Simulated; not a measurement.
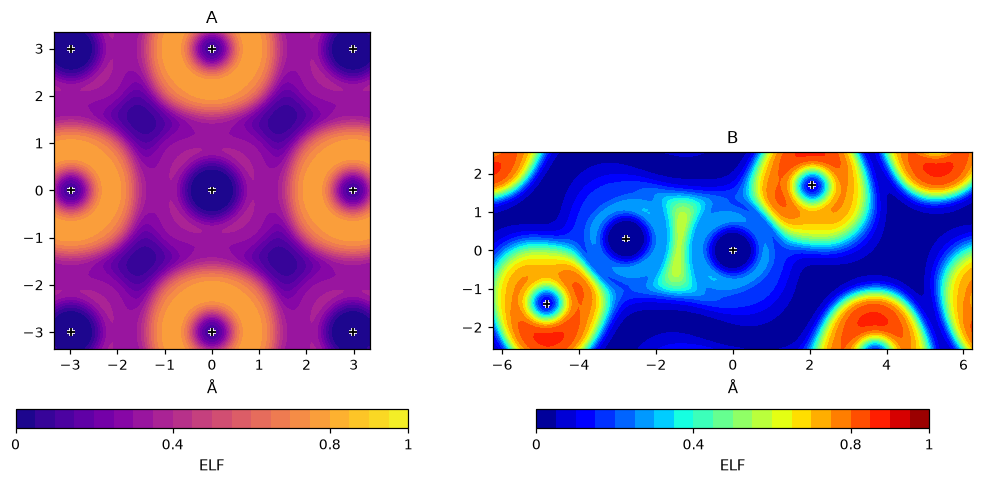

The electron localisation function of 2 systems, each on a plane through atoms (crosses mark nuclei in the plane).

Theory: DFT, PBE with spin-orbit coupling, plane waves, PAW.

System 1: SnSe, the (100) plane of the standardised cell. Space group I4/mmm; a cell that goes back to a database of computed crystals (as listed there, or changed since), not necessarily the ambient phase; started from the database structure prototype, which need not be the ambient phase.

System 2: InSe, the (010) plane of the conventional cell. Space group C2/m; a cell that goes back to a database of computed crystals (as listed there, or changed since), not necessarily the ambient phase; started from the database structure prototype, which need not be the ambient phase; computed pressure about 2 GPa in this cell.

Match each panel to its system.

Answer. Panel A is system 1, SnSe: the plane holds Sn and Se. Sn–Se (3.00 Å): the ELF is about 0.40 at the midpoint. Panel B is system 2, InSe: the plane holds In and Se. In–Se (2.68 Å): the ELF is about 0.50 at the midpoint.

Timing: of two timed runs behind this (inputs of 4 atoms), the shorter took 35 s of wall time and the longer 88 s, on 2 threads of Arm Neoverse V1 or Arm Neoverse V2. Launch command: `dft run input.yaml --threads 2 --pin off --max-ram 2211MiB --backend cpu --events-out ev --progress --plain --runs-dir out`. The hosts were shared with other jobs. The program was a development build.
